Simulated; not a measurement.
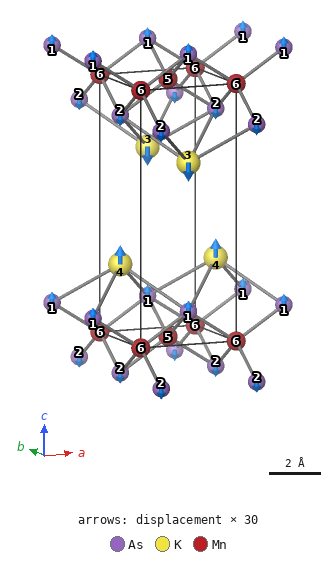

A relaxation of a crystal of KMnAs (built on the KMnAs-type type). The starting structure is drawn; blue arrows show the displacements, magnified 30 times.

Style: ball-and-stick. Shown: the cell of the calculation, slightly off an axis.

Case: volume 29.995 Å^3/atom.

Method: DFT PBE, spin-orbit coupling, plane waves, PAW. Set-up: plane-wave cutoff 420 eV; k-point mesh 6 × 6 × 4; occupations gaussian; smearing width 0.05 eV; spin-orbit; cell relaxed at fixed volume; force threshold 0.01 eV/Å; at most 40 steps.

Question: What did the optimiser do to the structure, and how much energy did it gain?

Answer: The largest moves relative to the cell, 0.026 Å, are those of K3 and K4. K4 goes along +c. Largest moves by element: K 0.026 Å, As 0.015 Å. Mn stays in place. The drawn cell changes at constant volume: a = b 4.152 → 4.153 Å (0.0 %), c 10.440 → 10.434 Å (−0.1 %). Near-neighbour distances that change, for instance: As1–Mn5 2.466 → 2.474 Å, As1–K4 3.411 → 3.417 Å. The space group stays P4/nmm (No. 129). Over 2 accepted moves (3 points after the start) the energy falls by 2.0 meV per cell of the calculation. The largest force component goes from 0.081 to 0.0018 eV/Å. The pressure goes from 0.22 to −0.01 GPa. The SCF was repeated once at an unchanged geometry on a basis and grid sized afresh for the cell, which shifted the energy by less than 0.05 meV per cell of the calculation at most. The run took 110 s on 4 threads of Intel(R) Xeon(R) 6975P-C (Granite Rapids) (shared host), peak memory 2 GiB.
